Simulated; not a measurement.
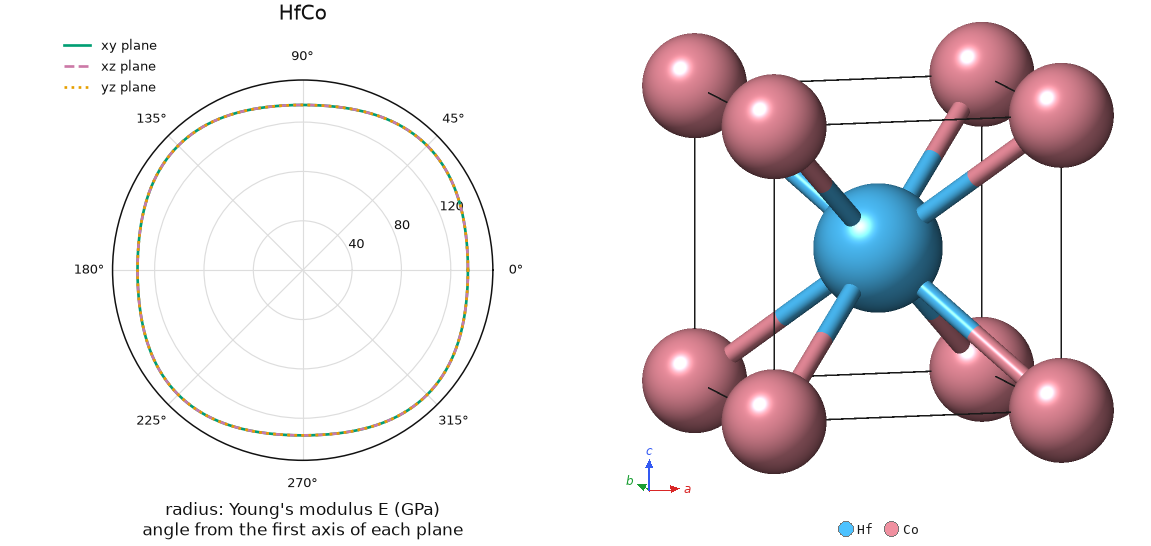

The figure shows the Young's modulus as a function of direction in the xy, xz and yz planes for HfCo, space group Pm-3m (No. 221). The cell is drawn beside the plot.

Structure:
```xyz
2
Lattice="3.1114 0.0000 0.0000 0.0000 3.1114 0.0000 0.0000 0.0000 3.1114" Properties=species:S:1:pos:R:3 pbc="T T T"
Hf    1.5557    1.5557    1.5557
Co    0.0000    0.0000    0.0000
```

Computed with an electronic-structure code: elastic stress-strain coefficients at zero temperature from small strains of the given cell, Voigt order xx yy zz yz xz xy, Cartesian axes of the cell vectors; plane waves with PAW datasets, Γ-centred k mesh. Level: PBEsol, no spin polarisation.

- wave cutoff: 420 eV
- k mesh: 14×14×14
- occupations: Fermi–Dirac
- smearing width: 0.15 eV
- ions: relaxed
- strain amplitude: 0.005

This calculation gives: bulk modulus 177.8 GPa, shear modulus 51.5 GPa, least Young's modulus over all directions 133.9 GPa and largest 145.9 GPa.

Now the cell is compressed by 4.1 % in volume, to 14.45 Å³/atom. How do these quantities change?

The bulk modulus rises from 177.8 to 209.1 GPa (+18 %), the shear modulus rises from 51.5 to 56.0 GPa (+8.7 %), the least Young's modulus over all directions rises from 133.9 to 136.6 GPa (+2.0 %) and the largest rises from 145.9 to 166.8 GPa (+14 %). The shift of the bulk modulus amounts to a pressure derivative K′ = −d ln K/d ln V of 3.92.

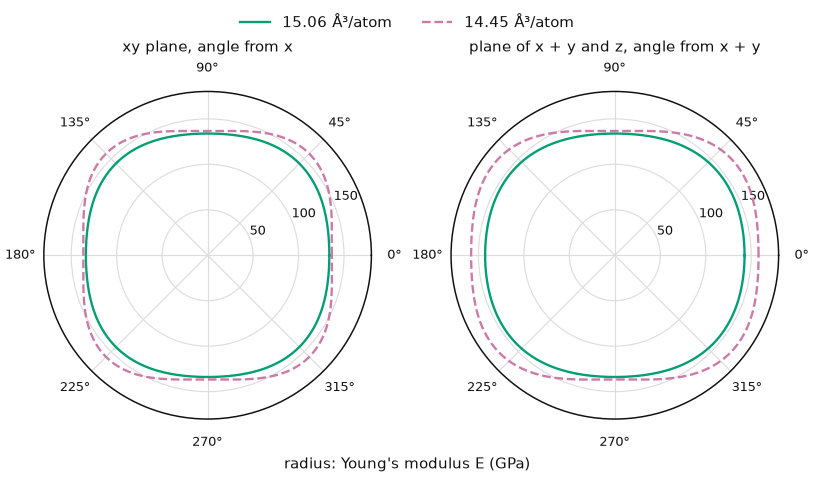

The two results together.

For both, limits of the calculation: metal sensitive to the k mesh; no spin polarisation, a magnetic state may lie lower.

Time and hardware: of two timed runs behind this (PBEsol elastic-constant; inputs of 2 atoms), the shorter took 2.3 min of wall time and the longer 2.9 min, on one thread of Arm Neoverse V1 or Arm Neoverse V2. Launch command: `dft run input.yaml --threads 1 --pin off --max-ram 3072MiB --backend cpu --events-out ev --progress --plain --runs-dir out`. The hosts were shared with other jobs. The program was a development build.
